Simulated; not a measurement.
# Single-point calculation, with input and output: ZrO₂

- system: ZrO₂ (P4₂/nmc, 6 atoms in the cell)
- method: DFT HSE06, scalar-relativistic, plane waves, PAW, no spin polarisation (unnamed code)

The structure derives from an entry of the Crystallography Open Database. Figures and captions count atoms from 1; the log counts them from 0 in places.

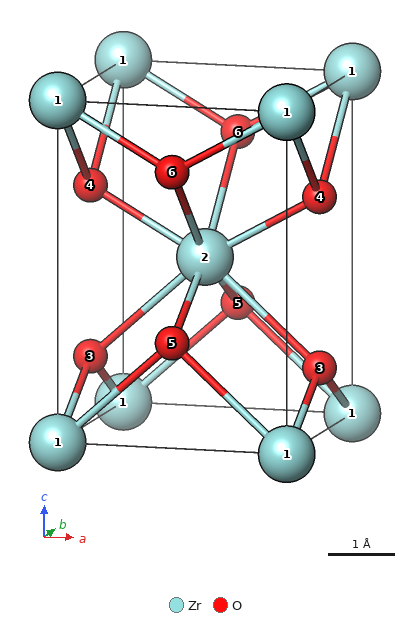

The structure (ball-and-stick view of the cell of the calculation, seen slightly off an axis; atoms are numbered from 1 in the order of the input). An atom can appear more than once, as a periodic image.

**Input**
```yaml
crystal:
  lattice:
    - [3.6210769967, 0.0, 0.0]
    - [0.0, 3.6210769967, 0.0]
    - [0.0, 0.0, 5.2825492043]
  atoms:
    - { symbol: Zr, position: [0.0, 0.0, 0.0] }
    - { symbol: Zr, position: [0.5, 0.5, 0.5] }
    - { symbol: O, position: [0.0, 0.5, 0.1928057823] }
    - { symbol: O, position: [0.0, 0.5, 0.6928057823] }
    - { symbol: O, position: [0.5, 0.0, 0.3071942177] }
    - { symbol: O, position: [0.5, 0.0, 0.8071942177] }
basis:
  ecutwfc: 420
  ecutrho_ratio: 4
kpoints:
  mp_grid: { grid: [6, 6, 4] }
hamiltonian:
  xc: hse06
scf:
  occupations: { method: gaussian, width: 0.05 }
output:
  forces: true
  stress: true
  eigenvalues: true
  populations: true
  write_density: true
  write_potential: true
  elf: true
  volumetric_format: npy
```

Launched with:
```bash
dft run input.yaml --threads 4 --pin off --max-ram 7168MiB --backend cpu --events-out ev --progress --plain --runs-dir out
```

**Output**
```
Warning: output.stress: scf.convergence.dr2_threshold = 1e-7 eV (the SCF's general default) is looser than the 6e-10 eV advised for a printed stress (1e-10 eV for each atom of the cell: 6). What an SCF threshold leaves in a stress goes as its square root, and in the free energy as the threshold itself, and one threshold admits the most on a small cell: of the crystals measured, under no hybrid functional and no lock of the moments, on runs that ended without the residual-converged pass, on stresses that held no estimate of that error, the worst erred by over 100 MPa in a component at 1e-7 eV an atom and by under 5 at 1e-10. Set scf.convergence.dr2_threshold to 6e-10 eV or tighter. The threshold is an SCF's pass mark: one that does not reach it within its budget of iterations ends unconverged, or closes short of it on a stop that the run arms, and scf.convergence.dr2_threshold's page says what that costs each kind of run
Warning: output.stress: scf.exx.energy_threshold = 1e-6 eV is looser than the 6e-8 eV advised for a stress under a hybrid functional (1e-8 eV for each atom of the cell: 6). Every SCF of the exchange loop can meet its threshold on dr2 while the loop round them stops early: no threshold on dr2 bounds what that leaves in the stress. Set scf.exx.energy_threshold to 6e-8 eV or tighter. The threshold is the loop's pass mark: a loop that does not reach it within its budget of cycles ends unconverged, and scf.exx.energy_threshold's page has the law
Engine: dft, aarch64-unknown-linux-gnu
Pseudopotentials: kind: paw
Pseudopotential: Zr, paw, valence charge 12, recommended cutoff 420 eV (normal), Zr.paw
Pseudopotential: O, paw, valence charge 6, recommended cutoff 420 eV (normal), O.paw
Functional definition: HSE06
  parameter a = 0.25
  parameter omega = 0.11/bohr
  exchange = pbe_x - a*pbe_x_sr(omega) + a*exact_x_sr(omega)
  correlation = pbe_c
Crystal: 6 atoms, lattice volume = 69.266 Å³
Basis set: ecut = 420 eV, 1345 PW (Γ), exchange–correlation on 50×50×72 points (8 copies of the dense FFT grid, shifted against one another)
Bands: 30, of which v1, the nominal top of the filled ones, is band 24 counted from 1 (23 counted from 0)
Symmetry: 16 space group operations
Space group: P42/nmc (ITA 137), of the structure as read, at distance tolerance 4.1e-5 Å
k-points: 30 of 144
Non-local potential: Zr, projectors of the file, l = 0: 3, l = 1: 2, l = 2: 2, l = 3: 2
Non-local potential: O, projectors of the file, l = 0: 2, l = 1: 2, l = 2: 1
PAW form: soft (Blöchl's): semilocal exchange-correlation on the pseudo side does not see the compensation charge
PAW frozen core: Zr, regenerated for the run's functional, and the local potential with it (the file was generated under x = pbe(κ = 0.804, μ = 0.2195149727645171), c = pbe(β = 0.06672455060314922))
PAW frozen core: O, regenerated for the run's functional, and the local potential with it (the file was generated under x = pbe(κ = 0.804, μ = 0.2195149727645171), c = pbe(β = 0.06672455060314922))
PAW one-centre angular grid: Zr, 590 points (default); XC on 64 Gauss nodes
PAW one-centre angular grid: O, 110 points (default); XC on 96 Gauss nodes
Initial density: superposition of atomic densities (neutral atoms: chi_scale 0, normalization atom), corrected by the library's trained network
Initial wavefunctions: pseudopotential atomic-orbital guess
Functional: x = pbe(κ = 0.804, μ = 0.2195149727645171), c = pbe(β = 0.06672455060314922), warm-up for x = pbe(κ = 0.804, μ = 0.2195149727645171) + 0.25 (exact − pbe) at short range (hse, ω = 0.20786987370883472 Å⁻¹), c = pbe(β = 0.06672455060314922); HSE06 as pw.x's `hse` composes it (authors' and Libxc's form: `xc: wpbeh`)
SCF iter   1: F=—  HF=-10647.848782 eV  |F-HF|=—  |Δ(HF+E_count)|=         —  Δρ=3.41e-3  dr2=2.45e-3  ethr=1.77e-3  ⟨swp⟩=5.5  Hψ=3959  notcnv=0
preconditioner: auto → none  [insulator: Δε(μ)=4.071 eV  Ē_g=16.648 eV  σ=0.050 eV  W_gap=1.00  n_scr=20 (ndim 8)  ℏωp=29.6 eV  f_vac=0.019  D(μ)=0.00/eV (n_scr^D=0)]
SCF iter   2: F=-10647.849717 eV  HF=-10647.849705 eV  |F-HF|=1.17e-5  |Δ(HF+E_count)|=   9.23e-4  Δρ=1.54e-3  dr2=5.37e-4  ethr=5.11e-6  ⟨swp⟩=4.2  Hψ=2627  notcnv=0  defer=5
SCF 1 stopped early in 2 iterations: F = -10647.849717 eV  dr2 = 5.37e-4
  greatest PAW one-centre occupation: 0.995 electrons in one spin orbital (limit 2), on the Zr atom at site 1 (counted from 0), in its partial waves of l = 0
Initial density: handed on by an earlier stage of this run
Initial wavefunctions: those handed on with the density
Functional: x = pbe(κ = 0.804, μ = 0.2195149727645171) + 0.25 (exact − pbe) at short range (hse, ω = 0.20786987370883472 Å⁻¹), c = pbe(β = 0.06672455060314922); HSE06 as pw.x's `hse` composes it (authors' and Libxc's form: `xc: wpbeh`)
Exchange kernel: α = 0.2500, screened, ω = 0.2079 Å⁻¹, Wigner–Seitz truncation, v(0) = 1046.2427 eV·Å³, q-mesh 6×6×4, nearest image of the exchange supercell L = 21.13 Å, pair-density grid 20×20×30, without the augmentation charges, whose exchange is taken in its separable form by FFT convolution over the k-point mesh (sized by the pseudopotential files, 25×25×36 at the most), smooth part of the exact exchange by density-matrix convolution
Frozen-core exchange: fock
SCF iter   1: F=—  HF=-10652.169886 eV  |F-HF|=—  |Δ(HF+E_count)|=         —  Δρ=1.36e-2  dr2=2.01e-1  ethr=1.12e-5  ⟨swp⟩=5.5  Hψ=4030  notcnv=0
preconditioner: auto → none  [insulator: Δε(μ)=6.009 eV  Ē_g=19.243 eV  σ=0.050 eV  W_gap=1.00  n_scr=20 (ndim 8)  ℏωp=29.6 eV  f_vac=0.019  D(μ)=0.00/eV (n_scr^D=0)]
SCF iter   2: F=—  HF=-10652.113107 eV  |F-HF|=—  |Δ(HF+E_count)|=   5.68e-2  Δρ=1.06e-2  dr2=4.08e-2  ethr=1.12e-5  ⟨swp⟩=5.0  Hψ=3601  notcnv=0
SCF iter   3: F=—  HF=-10652.130384 eV  |F-HF|=—  |Δ(HF+E_count)|=   1.73e-2  Δρ=3.82e-3  dr2=7.70e-3  ethr=1.12e-5  ⟨swp⟩=4.2  Hψ=2728  notcnv=0
SCF iter   4: F=—  HF=-10652.127533 eV  |F-HF|=—  |Δ(HF+E_count)|=   2.85e-3  Δρ=1.55e-3  dr2=1.21e-3  ethr=1.12e-5  ⟨swp⟩=3.0  Hψ=1803  notcnv=0
iter 5 solved again at ethr=5.34e-8 eV; its pass at ethr=1.76e-6 eV (dr2=2.57e-5 eV) is discarded
SCF iter   5: F=—  HF=-10652.127255 eV  |F-HF|=—  |Δ(HF+E_count)|=   2.78e-4  Δρ=2.94e-4  dr2=4.00e-4  ethr=5.34e-8  ⟨swp⟩=3.3  Hψ=3893  notcnv=0
SCF iter   6: F=—  HF=-10652.130949 eV  |F-HF|=—  |Δ(HF+E_count)|=   3.69e-3  Δρ=1.61e-3  dr2=1.65e-3  ethr=5.34e-8  ⟨swp⟩=5.0  Hψ=3223  notcnv=0
SCF iter   7: F=—  HF=-10652.130453 eV  |F-HF|=—  |Δ(HF+E_count)|=   4.96e-4  Δρ=8.60e-5  dr2=1.56e-5  ethr=5.34e-8  ⟨swp⟩=5.0  Hψ=3134  notcnv=0
SCF iter   8: F=—  HF=-10652.130545 eV  |F-HF|=—  |Δ(HF+E_count)|=   9.18e-5  Δρ=2.25e-4  dr2=3.46e-5  ethr=7.29e-9  ⟨swp⟩=5.0  Hψ=3028  notcnv=0
SCF iter   9: F=-10652.130533 eV  HF=-10652.130535 eV  |F-HF|=1.12e-6  |Δ(HF+E_count)|=   1.05e-5  Δρ=8.49e-6  dr2=4.32e-7  ethr=7.29e-9  ⟨swp⟩=4.2  Hψ=2502  notcnv=0
SCF 2 stopped early in 9 iterations: F = -10652.130533 eV  dr2 = 4.32e-7
  Residual-converged pass: ⟨swp⟩=3.0  Hψ=2337  notcnv=0  max |occ|·‖R‖ = 5.7e-6 eV (tolerance 6.7e-6 eV)  dr2=4.34e-7  dr2_onsite=6.63e-9  max |Δocc| = 0.0e0
  greatest PAW one-centre occupation: 0.993 electrons in one spin orbital (limit 2), on the Zr atom at site 1 (counted from 0), in its partial waves of l = 0
hybrid outer 1: dexx = +3.517e-2 eV, tail = 3.45e-5 eV
Exchange kernel: α = 0.2500, screened, ω = 0.2079 Å⁻¹, Wigner–Seitz truncation, v(0) = 1046.2427 eV·Å³, q-mesh 6×6×4, nearest image of the exchange supercell L = 21.13 Å, pair-density grid 20×20×30, without the augmentation charges, whose exchange is taken in its separable form by FFT convolution over the k-point mesh (sized by the pseudopotential files, 25×25×36 at the most), smooth part of the exact exchange by density-matrix convolution
Frozen-core exchange: fock
SCF iter   1: F=—  HF=-10652.130342 eV  |F-HF|=—  |Δ(HF+E_count)|=         —  Δρ=3.59e-5  dr2=3.81e-7  ethr=3.59e-7  ⟨swp⟩=4.6  Hψ=2285  notcnv=0
preconditioner: auto → none  [insulator: Δε(μ)=5.677 eV  Ē_g=19.102 eV  σ=0.050 eV  W_gap=1.00  n_scr=20 (ndim 8)  ℏωp=29.6 eV  f_vac=0.022  D(μ)=0.00/eV (n_scr^D=0)]
SCF iter   2: F=—  HF=-10652.130343 eV  |F-HF|=—  |Δ(HF+E_count)|=   8.51e-7  Δρ=1.98e-5  dr2=8.96e-8  ethr=6.82e-10  ⟨swp⟩=4.2  Hψ=2691  notcnv=0
SCF iter   3: F=—  HF=-10652.130343 eV  |F-HF|=—  |Δ(HF+E_count)|=   1.86e-8  Δρ=8.67e-6  dr2=1.12e-8  ethr=1.68e-10  ⟨swp⟩=3.0  Hψ=1762  notcnv=0
SCF iter   4: F=-10652.130343 eV  HF=-10652.130343 eV  |F-HF|=1.53e-9  |Δ(HF+E_count)|=   3.34e-8  Δρ=1.50e-6  dr2=2.05e-9  ethr=2.04e-11  ⟨swp⟩=4.4  Hψ=2700  notcnv=0  defer=4
SCF 3 converged in 4 iterations: F = -10652.130343 eV  dr2 = 2.05e-9
  Residual-converged pass: ⟨swp⟩=3.0  Hψ=2087  notcnv=0  max |occ|·‖R‖ = 7.5e-7 eV (tolerance 7.7e-7 eV)  dr2=2.09e-9  dr2_onsite=3.43e-11  max |Δocc| = 0.0e0
```

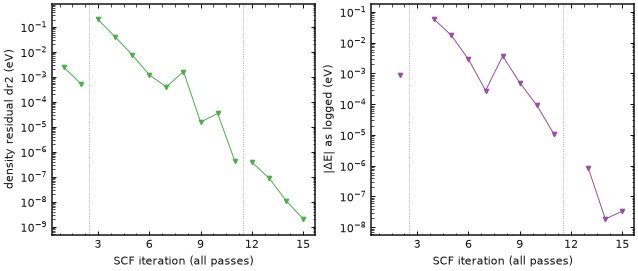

Convergence of the self-consistent field: density residual dr2 and size of the energy change against the SCF iteration. The run starts with a semilocal functional; after that each stretch between dotted lines is one SCF of the hybrid functional between two exact rebuilds of the exchange operator by the outer loop. Early passes are stopped at a loose threshold. The passes take 2, 9 and 4 iterations.

```
hybrid outer 2: dexx = +5.554e-7 eV, tail = 1.22e-8 eV, Δε = 1.41e-3 eV (about 2.75e-5 eV left of the loop's levels), ΔF = 2.50e-3 eV/Å (tail 3.01e-4)
hybrid SCF converged: 2 outer / 13 inner (+2 warm-up), last move |dexx| = 5.55e-7 eV, tail = 1.22e-8 eV
Stability not checked: this state was not tested for a lower state beside it, because the functional holds exact exchange (a hybrid, or Hartree-Fock), whose exchange loop this test does not read (fock_operator; see scf.lower_state_search)
Free energy (F): -10652.130343 eV
Frozen-core exchange: fock
Harris-Foulkes:  -10652.130343 eV  (|F-HF|=1.53e-9)
Internal energy: -10652.130343 eV  (E = F + TS)
E sigma→0 (E₀):  -10652.130343 eV
Fermi energy:    12.520812 eV
--- Per-component energies (eV) ---
  E_band       = -257.742451
  E_kinetic    = 1374.439602
  E_local      = -2383.841740  (includes V_loc(G=0)·N_el)
  E_nonlocal   = 335.435340
  E_hartree    = 786.647530
  E_xc         = -499.446023
  E_vxc        = -607.820229  (∫ρ·V_xc dr)
  E_exx        = -141.477382  (= α·E_x^exact, valence–valence)
  E_paw        = -6523.407256  (= ΣΔE_a)
  E_vpaw       = -266.305694  (= ΣTr[D̂ρ^β])
  E_aug_tail   = 0.009959  (compensation charges beyond the density's cutoff)
  E_ewald      = -3599.595534
  E_core_change = -0.894838  (= ΣΔE_core)
  E_smearing   = -0.000000  (= −TS)
  E_closure    = 0.000000  (closes the sum)
  Σ components = -10652.130343   (vs F -10652.130343, Δ=0.00e0)
--- Forces (eV/Å), atoms counted from 1 ---
  atom   1  Zr     0.00000000     0.00000000    -0.00000000
  atom   2  Zr     0.00000000     0.00000000     0.00000000
  atom   3  O      0.00000000     0.00000000    -0.07016756
  atom   4  O      0.00000000     0.00000000    -0.07016756
  atom   5  O      0.00000000     0.00000000     0.07016756
  atom   6  O      0.00000000     0.00000000     0.07016756
  max |Σ_I F_I| component: 1.39e-17 eV/Å
--- Stress (GPa, compression-positive) ---
       -6.499206       0.000000       0.000000
        0.000000      -6.499206       0.000000
        0.000000       0.000000      -6.184964
  P = ⅓ Tr σ = -6.3945 GPa (-63.945 kbar)
--- Band table (eV; the first three rows and the last of 30) ---
  k-point 0: bands = ["-40.6061", "-40.5554", "-17.7960", "-17.2298", "-17.2298", "-17.1120", "-17.0765", "-17.0765", "-9.3745", "-8.1245", "-7.4890", "-7.2524", "4.6618", "4.8382", "5.0624", "5.0624", "7.1525", "7.1525", "8.2525", "8.2525", "8.8298", "9.4948", "9.6032", "9.6032", "15.3587", "15.8722", "16.6117", "16.8117", "17.8868", "17.9895"]
  k-point 1: bands = ["-40.5987", "-40.5629", "-17.7071", "-17.2254", "-17.2077", "-17.2077", "-17.0993", "-17.0993", "-9.1140", "-8.0038", "-7.8029", "-7.3742", "5.1391", "5.2364", "5.2364", "5.4250", "6.5727", "6.5727", "8.0234", "8.6222", "8.7041", "8.7041", "9.6425", "9.6425", "15.5169", "16.1250", "16.3970", "16.7827", "18.4796", "18.9127"]
  k-point 2: bands = ["-40.5808", "-40.5808", "-17.4783", "-17.4783", "-17.1572", "-17.1572", "-17.1504", "-17.1504", "-8.4773", "-8.4773", "-7.6969", "-7.6969", "5.6236", "5.6236", "5.9310", "5.9310", "6.4384", "6.4384", "6.8984", "6.8984", "9.0049", "9.0049", "9.6827", "9.6827", "15.9294", "15.9294", "16.6049", "16.6049", "19.7275", "19.7275"]
  k-point 29: bands = ["-40.5462", "-40.5462", "-17.6458", "-17.6458", "-17.6458", "-17.6458", "-17.2452", "-17.2452", "-7.5224", "-7.5224", "-7.5224", "-7.5224", "5.2814", "5.2814", "5.6258", "5.6258", "7.8026", "7.8026", "7.8026", "7.8026", "8.0848", "8.0848", "9.5805", "9.5805", "16.5032", "16.5032", "17.1230", "17.1230", "17.6199", "17.6199"]
--- Löwdin populations: 6 sites ---
  site symbol       q [e]
     0     Zr     10.3872
     1     Zr     10.3872
     2      O      6.7490
     3      O      6.7490
     4      O      6.7490
     5      O      6.7490
  spilling = 0.004783 (of n_electrons = 48.000000)
```

**File populations.tsv**
```
# site	symbol	l	j	q
# orbitals = lowdin
# n_electrons = 48.000000
# spilling = 0.004783
0	Zr	0_4S	-	1.954730
0	Zr	0_5S	-	0.408786
0	Zr	1_4P	-	5.978408
0	Zr	2_4D	-	2.045258
1	Zr	0_4S	-	1.954730
1	Zr	0_5S	-	0.408786
1	Zr	1_4P	-	5.978408
1	Zr	2_4D	-	2.045258
2	O	0_2S	-	1.724084
2	O	1_2P	-	5.024927
3	O	0_2S	-	1.724084
3	O	1_2P	-	5.024927
4	O	0_2S	-	1.724084
4	O	1_2P	-	5.024927
5	O	0_2S	-	1.724084
5	O	1_2P	-	5.024927
```

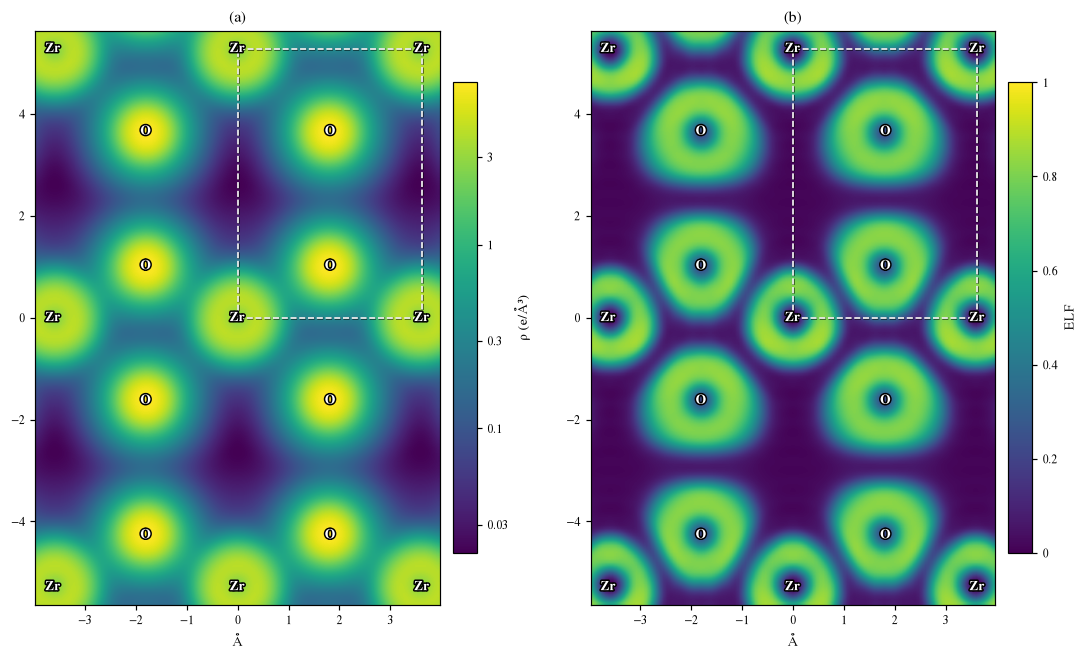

(a) valence charge density (pseudo); (b) electron localisation function on the (010) plane of the conventional cell. Atoms in the plane: Zr and O. Zr–O (2.08 Å): the density is about 0.72 e/Å³ at the midpoint; the ELF peaks at about 0.85 in the valence shell of O, 0.6 Å from its nucleus, and drops to about 0.25 between the two atoms. Away from the nuclei the density in this plane falls to 0.02 e/Å³ at its lowest. The strong features right at Zr lie inside the PAW spheres (semicore, d or f shells) and say nothing about bonding. In a PAW calculation such maps are meaningful between the atoms, not at the nuclei.

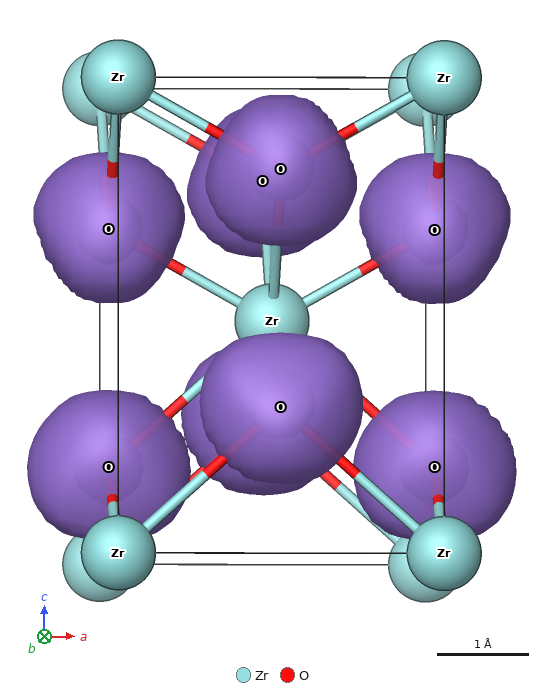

Isosurface of the ELF at 0.7 (purple), seen at an oblique angle. Only the valence region is drawn (cores and ρ < 0.01 e/Å³ removed). Sticks mark near contacts. The outline is the cell set on symmetry axes. Along the contacts the grid gives the following. Zr–O (2.08 Å): the ELF peaks at about 0.85 in the valence shell of O, 0.6 Å from its nucleus, and drops to about 0.25 between the two atoms.

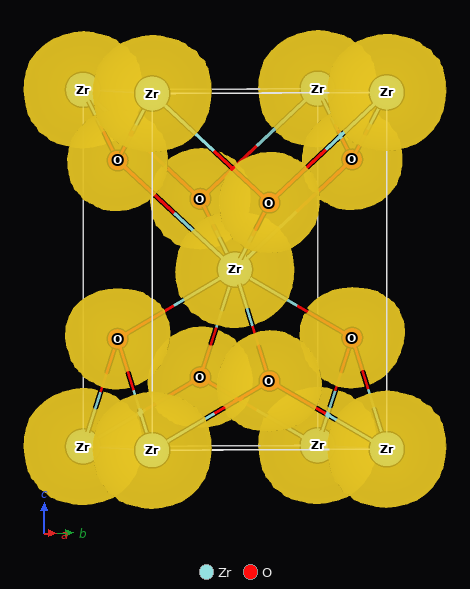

Isosurface of the valence electron density at 1 e/Å³ (yellow), seen at an oblique angle. Sticks mark near contacts. The outline is the cell set on symmetry axes. At this value the density breaks into separate islands; it holds about 65 % of the electrons treated as valence (semicore included). It is pinched off along the Zr–O (2.08 Å) contacts. On the grid the lowest density along these lines, outside the cores, is 0.71 e/Å³ (Zr–O, 2.08 Å).

**Summary**

```json
{"quantity": "outcome", "value": "converged"}
{"quantity": "space group (tolerance 0.01 Å)", "value": "P4₂/nmc (137)"}
{"quantity": "electrons treated", "value": "48"}
{"quantity": "free energy", "value": "−10652.1303 eV"}
{"quantity": "Fermi energy", "value": "12.521 eV"}
{"quantity": "gap on the k-point mesh", "value": "5.68 eV"}
{"quantity": "pressure", "value": "−6.39 GPa"}
{"quantity": "largest force (length of the vector)", "value": "0.070 eV/Å"}
{"quantity": "hardware", "value": "4 threads of Arm Neoverse V2, 24 GiB of memory available, shared host"}
{"quantity": "wall time", "value": "31 s (CPU time 97 s)"}
{"quantity": "peak memory", "value": "2.2 GiB"}
```

Warnings of the run: the exchange loop's threshold is looser than advised for the stress; the SCF threshold is looser than advised for the printed stress. The cell is under a tension of 6.4 GPa at this level, so it is not at its equilibrium volume.
